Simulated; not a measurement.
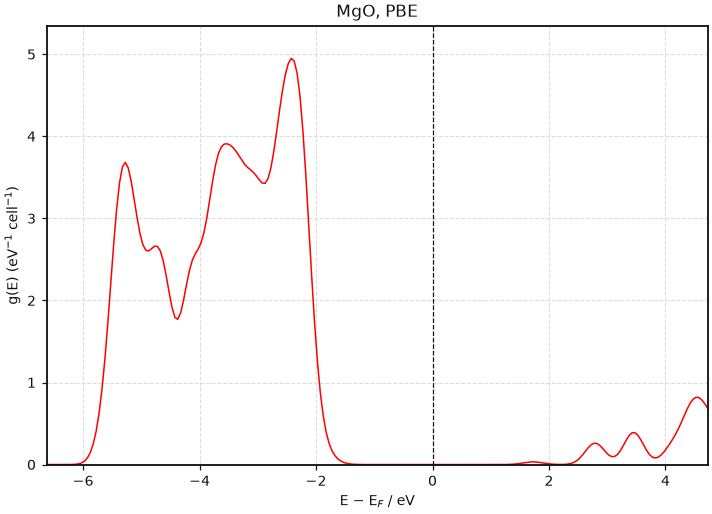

Write a caption that states what the plot shows.

Density of states of MgO, space group P6_3/mmc (No. 194), 4 atoms in the cell. Computed with an electronic-structure code: DFT, PBE, plane waves, PAW, no spin polarisation, 6×6×4 k mesh. Energies are counted from the Fermi level, put mid-gap where there is a gap. The curve is built from the levels of the k mesh with Gaussians 0.4 eV wide, which also blur the band edges.

There is a gap; over the k points computed it is 3.45 eV (direct among those points). The upper group of valence states starts about 3.9 eV under the valence-band top (which lies at −1.7 eV on this axis), with a gap beneath it; it holds about 12 electrons a cell. Within the window shown, the tallest peak of the filled states lies 0.7 eV under the valence-band top, at about 4.9 states per eV and cell.

The PBE single point behind this (4 atoms in its input) needed 1.6 s of wall time on 4 threads of Intel Xeon at 2.5 GHz (Skylake/Cascade Lake). The host was shared with other jobs. The program was a development build.
